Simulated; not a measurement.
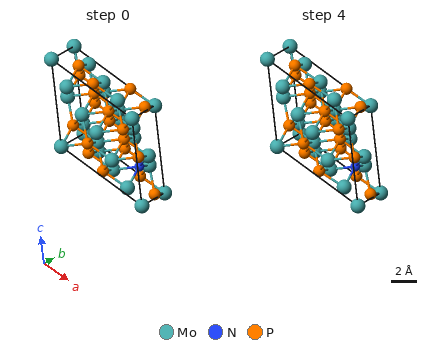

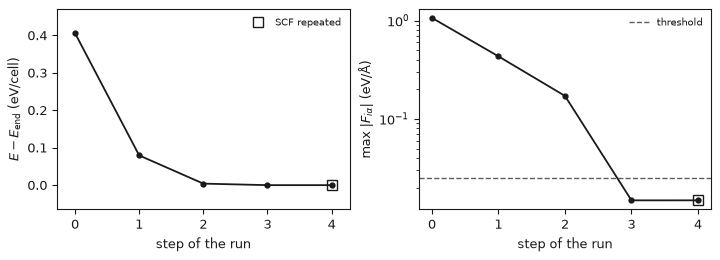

First and last geometry of a relaxation of a defect cell of composition Mo16P15N, with the history of the run. A ball-and-stick model of the cell of the calculation, seen slightly off an axis.

Case: N on a P site (d), charge +0, atoms relaxed at the host's cell.

Computed with DFT PBE, scalar-relativistic, plane waves, PAW.

Input
```yaml
crystal:
  lattice:
    - [1.0e-10, -5.6136513309, 6.3904533237]
    - [1.0e-10, -5.6136513309, -6.3904533237]
    - [6.4820862141, 5.613651331, 0.0]
  atoms:
    - { symbol: Mo, position: [0.5, 0.5, 1.0] }
    - { symbol: Mo, position: [0.875, 0.375, 0.75] }
    - { symbol: Mo, position: [0.125, 0.125, 0.75] }
    - { symbol: Mo, position: [0.375, 0.875, 0.75] }
    - { symbol: Mo, position: [0.375, 0.375, 0.25] }
    - { symbol: Mo, position: [0.75, 0.25, 0.0] }
    - { symbol: Mo, position: [0.0, 0.0, 0.0] }
    - { symbol: Mo, position: [0.25, 0.75, 0.0] }
    - { symbol: Mo, position: [0.625, 0.625, 0.75] }
    - { symbol: Mo, position: [1.0, 0.5, 0.5] }
    - { symbol: Mo, position: [0.25, 0.25, 0.5] }
    - { symbol: Mo, position: [0.5, 1.0, 0.5] }
    - { symbol: Mo, position: [0.625, 0.125, 0.25] }
    - { symbol: Mo, position: [0.875, 0.875, 0.25] }
    - { symbol: Mo, position: [0.125, 0.625, 0.25] }
    - { symbol: Mo, position: [0.75, 0.75, 0.5] }
    - { symbol: "N", position: [0.8333333333, 0.5833333333, 0.25] }
    - { symbol: P, position: [0.2083333333, 0.4583333333, 1.0] }
    - { symbol: P, position: [0.4583333333, 0.2083333333, 1.0] }
    - { symbol: P, position: [0.7083333333, 0.9583333333, 1.0] }
    - { symbol: P, position: [0.7083333333, 0.4583333333, 0.5] }
    - { symbol: P, position: [0.0833333333, 0.3333333333, 0.25] }
    - { symbol: P, position: [0.3333333333, 0.0833333333, 0.25] }
    - { symbol: P, position: [0.5833333333, 0.8333333333, 0.25] }
    - { symbol: P, position: [0.9583333333, 0.7083333333, 0.0] }
    - { symbol: P, position: [0.3333333333, 0.5833333333, 0.75] }
    - { symbol: P, position: [0.5833333333, 0.3333333333, 0.75] }
    - { symbol: P, position: [0.8333333333, 0.0833333333, 0.75] }
    - { symbol: P, position: [0.9583333333, 0.2083333333, 0.5] }
    - { symbol: P, position: [0.2083333333, 0.9583333333, 0.5] }
    - { symbol: P, position: [0.4583333333, 0.7083333333, 0.5] }
    - { symbol: P, position: [0.0833333333, 0.8333333333, 0.75] }
basis:
  ecutwfc: 420
  xc_grid: 2
kpoints:
  mp_grid: { grid: [4, 4, 4], shift: [0.5, 0.5, 0.5] }
hamiltonian:
  xc: pbe
scf:
  occupations: { method: gaussian, width: 0.1 }
output:
  forces: true
  stress: false
  eigenvalues: true
  write_density: true
  write_potential: true
  elf: true
  volumetric_format: npy
relax:
  adjacent_minimum: "off"
  f_tol: 0.025
  max_steps: 45
```

Command:
```bash
dft run input.yaml --threads 4 --pin off --max-ram 10240MiB --backend cpu --events-out ev --progress --plain --runs-dir out
```

Read the history and describe the run.

Answer. It converged. Over 3 accepted moves (4 points after the start) the energy falls by 0.406 eV per cell of the calculation. Largest force component: 1.1 eV/Å at the start, 0.015 eV/Å at the end. 1 step only repeated the SCF at the same geometry. The largest moves, 0.099 Å, are those of Mo1, Mo6, Mo10 and Mo16. Mo6 goes roughly along [1 2 2]. Largest moves by element: Mo 0.099 Å, P 0.025 Å, N 0.001 Å. The cell doesn't change. Some distances before and after: Mo10–N17 2.460 → 2.367 Å, Mo10–P29 2.460 → 2.520 Å, Mo10–P26 2.460 → 2.512 Å, Mo10–P22 2.460 → 2.432 Å. Among the angles between lasting bonds that change: Mo6–P28–Mo16 135.3° → 139.7°, P21–Mo16–P28 135.3° → 131.3°, Mo6–P22–Mo10 82.4° → 78.8°.

Timing: the PBE relaxation behind this (32 atoms in its input) needed 5.2 min of wall time on 4 threads of Arm Neoverse V1, with a peak memory of 2.3 GiB. The machine was shared with other jobs. The program was a development build.
